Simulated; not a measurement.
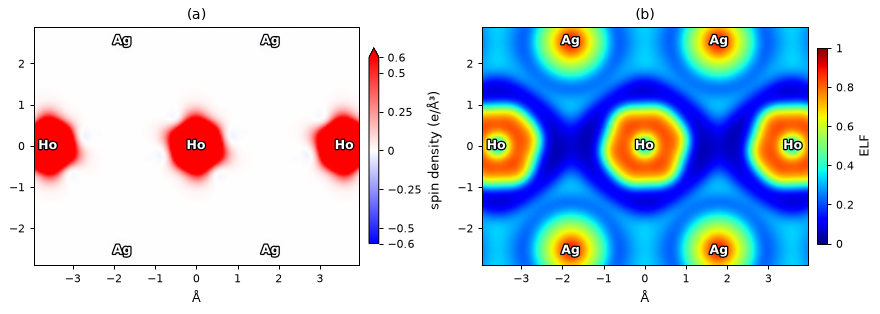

Figure 1: HoAg. (a) spin density; (b) ELF on the (11̄0) plane of the conventional cell.

Space group Pm-3m; the SCF solution may not be the lowest one; no Hubbard U on the f states and no spin–orbit coupling; the program warned that a lower state may break the symmetry and an open shell was started evenly filled; spin-polarised.

These are results of Kohn-Sham DFT of a periodic cell, PBEsol, built-in PAW, not measurements.

The density is the valence pseudo-density of a PAW calculation; it isn't the true density close to the nuclei.

```cif
data_structure
_symmetry_space_group_name_H-M 'P 1'
_symmetry_Int_Tables_number 1
_cell_length_a 3.6000
_cell_length_b 3.6000
_cell_length_c 3.6000
_cell_angle_alpha 90.000
_cell_angle_beta 90.000
_cell_angle_gamma 90.000
_cell_volume 46.66
loop_
_atom_site_label
_atom_site_type_symbol
_atom_site_fract_x
_atom_site_fract_y
_atom_site_fract_z
_atom_site_occupancy
Ho1 Ho 0.50000 0.50000 0.50000 1
Ag1 Ag 0.00000 0.00000 0.00000 1
```

Interpret the plot.

Answer. The plane passes through Ho and Ag nuclei. Ho–Ag (3.12 Å): the ELF is about 0.20 at the midpoint: no shared electron pair shows on this line. The features right at Ho and Ag lie inside the PAW spheres, where the map follows smoothed inner orbitals and isn't to be read closely. The spin density sits on Ho: +3.5 μB in one cell of 2 atoms: parallel moments, as they must be, since the calculation's own cell holds one magnetic site. The cell of the calculation (2 atoms) carries 3.4 μB of net spin moment.

Time and hardware: the PBEsol single point behind this (2 atoms in its input) needed 40 s of wall time on 2 threads of Arm Neoverse V1, with a peak memory of 0.43 GiB. The command was `dft run input.yaml --threads 2 --pin off --max-ram 5632MiB --backend cpu --events-out ev --progress --plain --runs-dir out`. The host was shared with other jobs. The program was a development build.
